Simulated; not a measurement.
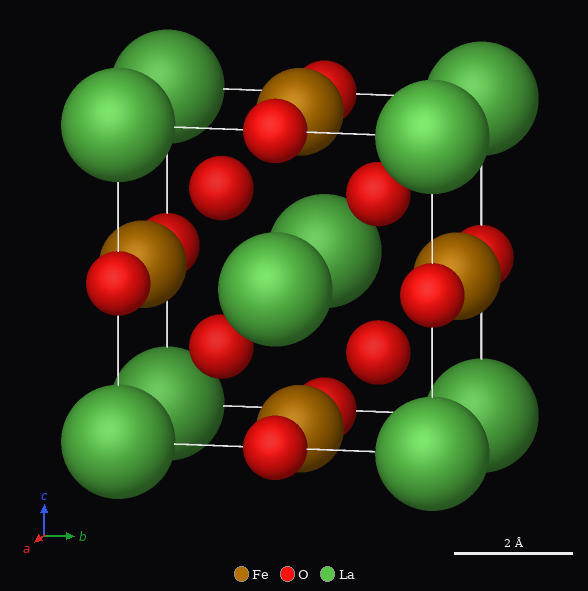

Shown here is a spheres-only view of the crystal, taken slightly off an axis. The cell (the run's own, in a reduced setting) is drawn as a box.

```yaml
crystal:
  lattice:
    - [0.00000, 0.00000, -3.86457]
    - [-3.86457, -3.86457, 0.00000]
    - [-3.86457, 3.86457, 0.00000]
  atoms:
    - { symbol: Fe, position: [0.50000, 0.00000, 0.50000] }
    - { symbol: Fe, position: [0.50000, 0.50000, 0.00000] }
    - { symbol: O, position: [0.00000, 0.00000, 0.50000] }
    - { symbol: O, position: [0.00000, 0.50000, 0.00000] }
    - { symbol: O, position: [0.50000, 0.75000, 0.25000] }
    - { symbol: O, position: [0.50000, 0.25000, 0.75000] }
    - { symbol: O, position: [0.50000, 0.75000, 0.75000] }
    - { symbol: O, position: [0.50000, 0.25000, 0.25000] }
    - { symbol: La, position: [0.00000, 0.00000, 0.00000] }
    - { symbol: La, position: [0.00000, 0.50000, 0.50000] }
```

The numbers come from DFT, PAW plane waves, PBE+U, using a basis cut at 420 eV, k-points about 0.33 Å⁻¹ apart, tetrahedron occupations, U_eff = 4.38 eV on Fe d, collinear spins. The state is antiferromagnetic.

Q: What net charge does each kind of atom have (Bader)?

A: La +2.09 e; Fe +1.83 e; O -1.30 e.

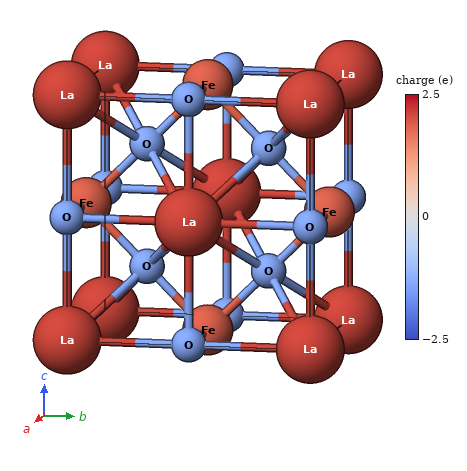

The atoms coloured by those charges.

The picture shows a structure as deposited in the Crystallography Open Database, scaled to 98.0 % of the listed volume; the geometry isn't optimised. An electronic-structure calculation with the program was run on it.

The run behind this (10 atoms in its input) took 78 s of wall time on 2 threads (processor not recorded). The program was a development build.
